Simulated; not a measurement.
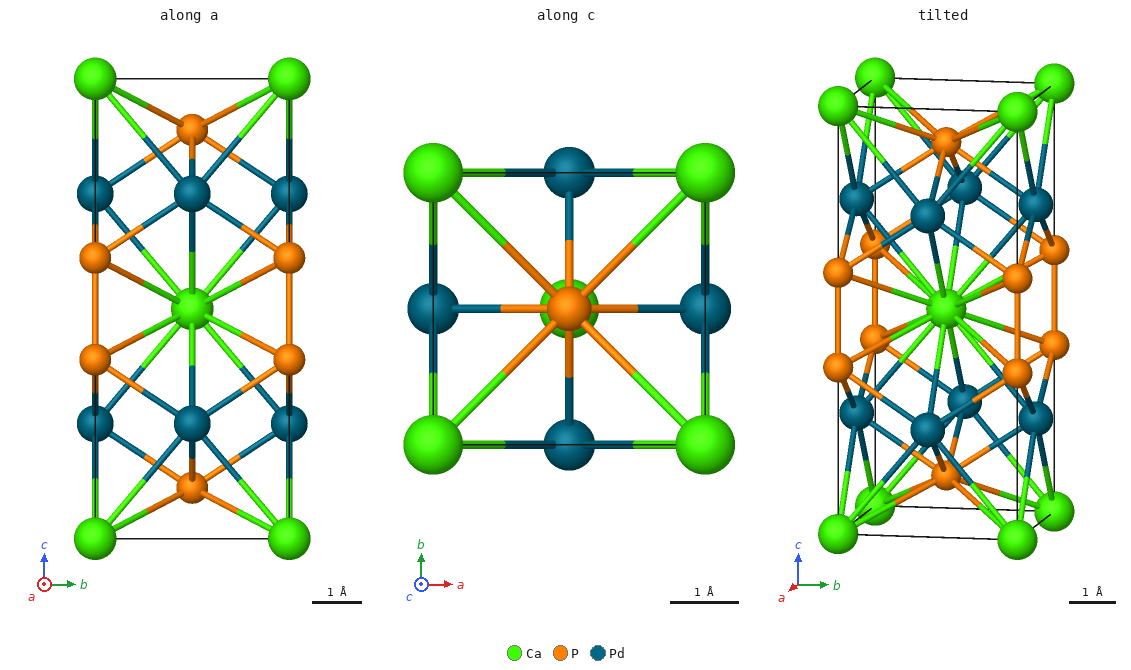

Ball-and-stick drawing of the structure, looking along the a axis, along the c axis and slightly off an axis. The parallelepiped is the conventional unit cell.

Q: Which compound is drawn?

A: CaP2Pd2. The cell holds 2 Ca, 4 P, 4 Pd, counting shared atoms by their share.

Q: What kind of lattice is this?

A: Body-centred tetragonal.

Q: Which space group does it belong to?

A: I4/mmm (No. 139), with Ca on 2a, P on 4e and Pd on 4d.

Q: Structure type?

A: ThCr₂Si₂ type.

Source of the structure: a structure listed in the Materials Project. It was relaxed at fixed volume with DFT PBE, scalar-relativistic, plane waves, PAW.

At this level of theory the cell isn't at rest (compressed, at 13 GPa), so its distances can differ from those at equilibrium, the more so the softer the solid.

Timing: the PBE fixed-volume relaxation behind this (5 atoms in its input) took 82 s of wall time on one thread of Intel Xeon Platinum 8488C (Sapphire Rapids), with a peak memory of 0.65 GiB. The host was shared with other jobs. The program was a development build.
